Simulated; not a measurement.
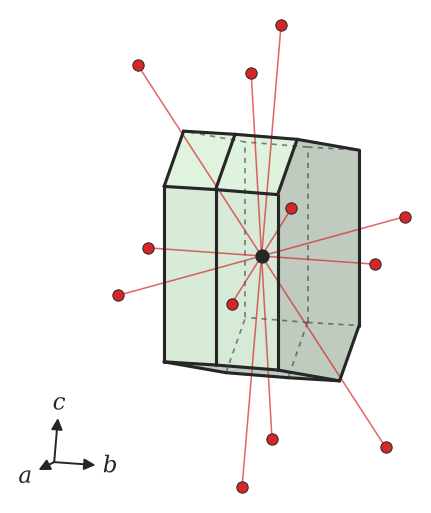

For Ga₂O₃, the geometry relaxed with DFT, PBEsol, plane waves, PAW: the Wigner–Seitz cell of the crystal's lattice, with lines to the lattice points that define its faces. The drawing is computed from the coordinates (standard cell, symmetry found to 0.002 Å).

a = 12.278 Å, b = 3.047 Å, c = 5.811 Å, α = 90.00°, β = 103.72°, γ = 90.00°; space group C2/m, No. 12.

### Which of Fedorov's five parallelohedra is it?

An elongated dodecahedron: 12 faces (8 with 4 edges, 4 with 6 edges), 28 edges, 18 vertices. Its volume is that of the primitive cell, 105.6 Å³.

### Which lattice vectors do the faces bisect?

```csv
example,length (Å),faces,edges of each,area (Å²)
b,3.05,2,6,32.4
c,5.81,2,6,14.9
1/2 a + 1/2 b,6.33,4,4,7.0
1/2 a + 1/2 b + c,7.54,4,4,2.8
```

Cost: the PBEsol relaxation behind this (10 atoms in its input) needed 65 s of wall time on 4 threads of Arm Neoverse V1, with a peak memory of 0.7 GiB. The host was shared, so the time is rough. The program was a development build.
